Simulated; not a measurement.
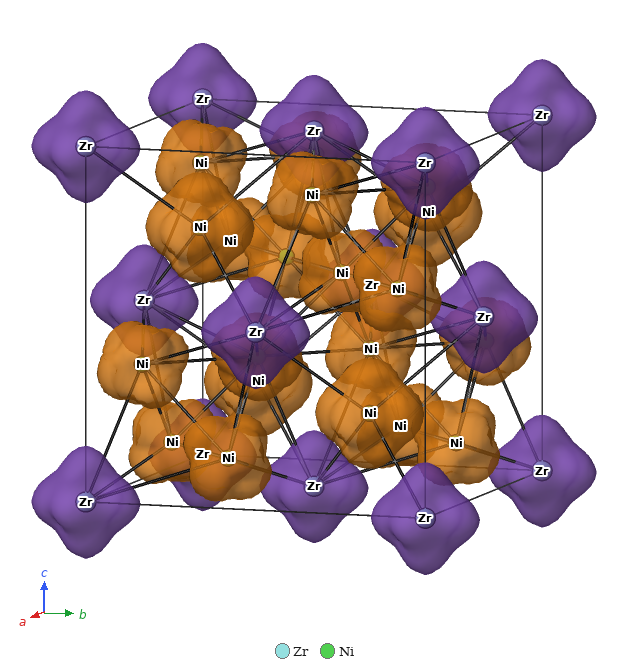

ZrNi₅. Isosurfaces of the spin density (up minus down) at +0.015 (orange) and −0.015 e/Å³ (purple), seen slightly off an axis. Sticks mark near contacts.

Space group F-43m; spin-polarised.

Computed with an electronic-structure code, DFT r2SCAN, scalar-relativistic, plane waves, PAW.

In a PAW calculation such maps are meaningful between the atoms, not at the nuclei.

```yaml
crystal:
  lattice:
    - [6.64791, 0.00000, 0.00000]
    - [0.00000, 0.00000, -6.64791]
    - [0.00000, 6.64791, 0.00000]
  atoms:
    - { symbol: Zr, position: [0.50000, 0.50000, 0.00000] }
    - { symbol: Zr, position: [0.00000, 0.50000, 0.50000] }
    - { symbol: Zr, position: [0.00000, 0.00000, 0.00000] }
    - { symbol: Zr, position: [0.50000, 0.00000, 0.50000] }
    - { symbol: Ni, position: [0.75000, 0.75000, 0.25000] }
    - { symbol: Ni, position: [0.25000, 0.75000, 0.75000] }
    - { symbol: Ni, position: [0.25000, 0.25000, 0.25000] }
    - { symbol: Ni, position: [0.75000, 0.25000, 0.75000] }
    - { symbol: Ni, position: [0.12350, 0.87650, 0.37650] }
    - { symbol: Ni, position: [0.62350, 0.87650, 0.87650] }
    - { symbol: Ni, position: [0.62350, 0.37650, 0.37650] }
    - { symbol: Ni, position: [0.12350, 0.37650, 0.87650] }
    - { symbol: Ni, position: [0.12350, 0.62350, 0.12350] }
    - { symbol: Ni, position: [0.62350, 0.62350, 0.62350] }
    - { symbol: Ni, position: [0.62350, 0.12350, 0.12350] }
    - { symbol: Ni, position: [0.12350, 0.12350, 0.62350] }
    - { symbol: Ni, position: [0.37650, 0.62350, 0.37650] }
    - { symbol: Ni, position: [0.87650, 0.62350, 0.87650] }
    - { symbol: Ni, position: [0.87650, 0.12350, 0.37650] }
    - { symbol: Ni, position: [0.37650, 0.12350, 0.87650] }
    - { symbol: Ni, position: [0.37650, 0.87650, 0.12350] }
    - { symbol: Ni, position: [0.87650, 0.87650, 0.62350] }
    - { symbol: Ni, position: [0.87650, 0.37650, 0.12350] }
    - { symbol: Ni, position: [0.37650, 0.37650, 0.62350] }
```

**Which atoms carry the moments, and with what signs?**

The largest spin moments sit on Ni: +0.7 μB (×4) and +0.3 μB (×16) in one cell of 24 atoms, with smaller moments on other sites: Zr (up to −0.11 μB): parallel moments on the main sites in this solution. The cell of the calculation (6 atoms) carries 1.6 μB of net spin moment.

Cost: the run behind this (6 atoms in its input, 2 SCF iterations) took 5.1 min of wall time on one thread of Intel Xeon Platinum 8259CL (Skylake/Cascade Lake), with a peak memory of 1.1 GiB. Launch command: `dft run input.yaml --threads 1 --pin off --max-ram 2560MiB --backend cpu --events-out ev --progress --plain --runs-dir out`. The host was shared, so the time is rough. The program was a development build.
